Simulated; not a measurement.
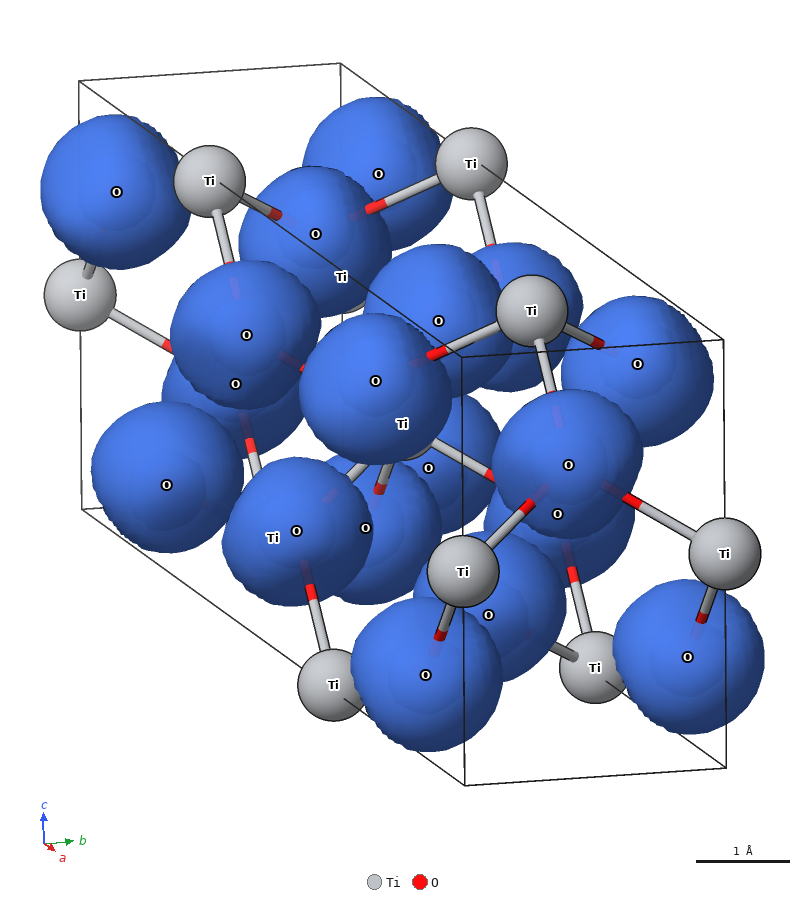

The picture shows: TiO₂. Isosurface of the electron localisation function at 0.75 (blue), seen slightly off an axis. Only the valence region is drawn (cores and ρ < 0.01 e/Å³ removed). Sticks mark near contacts.

Space group C2/m (the run itself found P1); a cell that goes back to a database of computed crystals (as listed there, or changed since), not necessarily the ambient phase.

Computed with an electronic-structure code, Kohn-Sham DFT of a periodic cell, PBEsol, built-in PAW.

Question: What do the ELF domains correspond to?

Answer: The ELF exceeds this value in twelve regions wrapped around O (the valence shell of each), counted in one cell of 18 atoms. Regions shared between cells count once.

Values along some short contacts:
Ti–O (1.94 Å): the ELF peaks at about 0.80 in the valence shell of O, 0.6 Å from its nucleus, and is about 0.20 at the midpoint; no shared electron pair shows on this line.

Question: Does the calculation make it a metal, or give it a gap?

Answer: It is gapped, with a Kohn–Sham gap of 2.3 eV at the computed k-points (the band edges may lie off the mesh, which would make the gap smaller).

Time and hardware: the PBEsol cell relaxation behind this (9 atoms in its input) took 2 min of wall time on 4 threads of Arm Neoverse V2, with a peak memory of 0.65 GiB. Launch command: `dft run input.yaml --threads 4 --pin off --max-ram 11264MiB --backend cpu --events-out ev --progress --plain --runs-dir out`. The host was shared, so the time is rough. The program was a development build.
